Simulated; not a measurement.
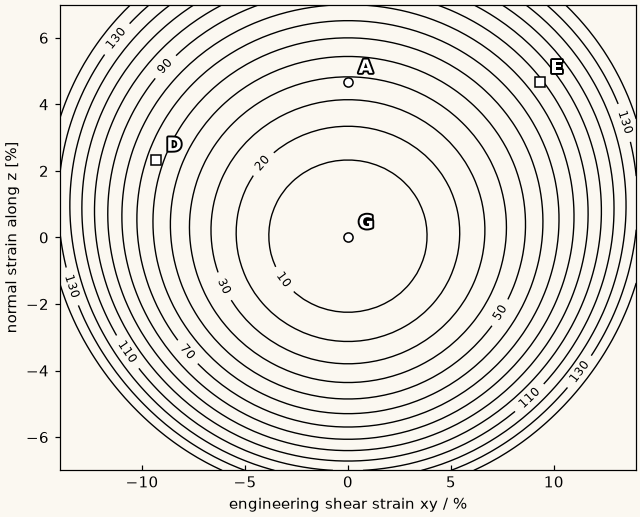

Ta2N (P-3m1, No. 164; 3 atoms in the cell). 
- The energy is mapped over two homogeneous strains (x along [1 0 0], y along [1 2 0], z along [0 0 1] of the conventional cell).
- Coordinates scanned: (1) engineering shear strain xy; (2) normal strain along z.
- Nothing is relaxed (fractional coordinates fixed).
- Grid: 7 × 7 points; 28 points were computed and 21 follow by symmetry.
- Points are written as (first, second).
- Energies are in meV/atom, from the lowest grid point.
- Level of theory: DFT LDA, scalar-relativistic, plane waves, PAW. Settings: cutoff 520 eV, k-mesh 15×15×8 in the order of the run's cell vectors, gaussian smearing 0.15 eV, no spin polarisation.

The picture shows contour lines labelled in meV/atom (none above 140), lettered points. Between grid points the surface is interpolated.

Which space group has the cell at each letter?

A: P-3m1; D: P-1; E: P-1; G: P-3m1.

What kind of point is each of A, D, E, G: minimum, saddle, maximum or slope?

A: on a slope; D: on a slope; E: on a slope; G: minimum. (In these two coordinates alone; a stationary point may lie a little off the grid point.)

PAW datasets: the set soft_1.

The run behind this (3 atoms in its input) took 17 min (wall time) on 2 threads of Arm Neoverse N1. Launch command: `dft run input.yaml --threads 2 --pin off --max-ram 4096MiB --backend cpu --events-out ev --progress --plain --runs-dir out`. The host was shared, so the time is rough. The program was a development build.
